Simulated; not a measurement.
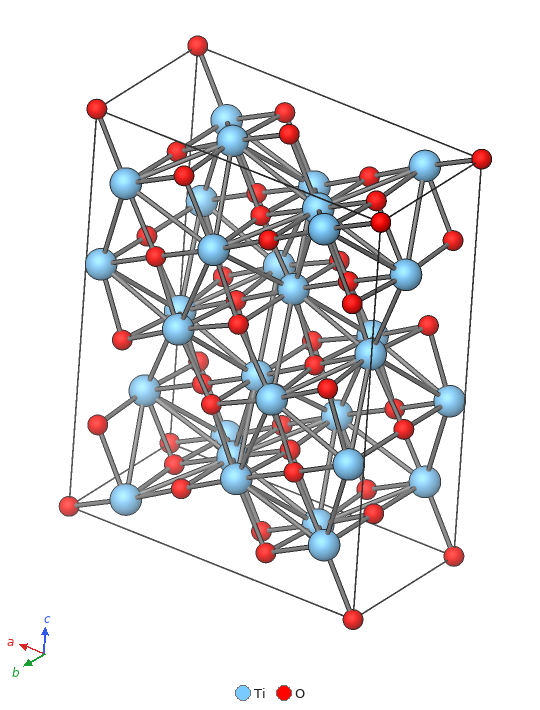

Crystal structure, ball-and-stick style, seen from a general direction. The conventional unit cell is outlined; an atom on or near a face, edge or corner is repeated at each equivalent position.

Describe the arrangement of the atoms.

- Chemical formula Ti$_{10}$O$_{13}$.
- The atoms follow space group C2/m (No. 12); the Bravais lattice is base-centred monoclinic.
- The cell comprises 2 formula units: 20 Ti, 26 O.
- The coordination, counted out to bonding distance, is Ti 12 to 14 (mean 13.2) and O 4 to 5 (mean 4.6). Some metal-metal contacts may not be counted.

Origin of the cell: a structure listed in the Materials Project. The atoms were relaxed in a fixed cell with the program, DFT PBEsol, scalar-relativistic, plane waves, PAW.

At this level of theory the run's own cell isn't at rest (stretched, at -6 GPa), so its distances can differ from those at equilibrium, the more so the softer the solid.

The PBEsol relaxation behind this (23 atoms in its input) needed 4.8 min of wall time on 4 threads of Intel Xeon at 2.7 GHz, with a peak memory of 2.6 GiB. The host was shared, so the time is rough. The program was a development build.
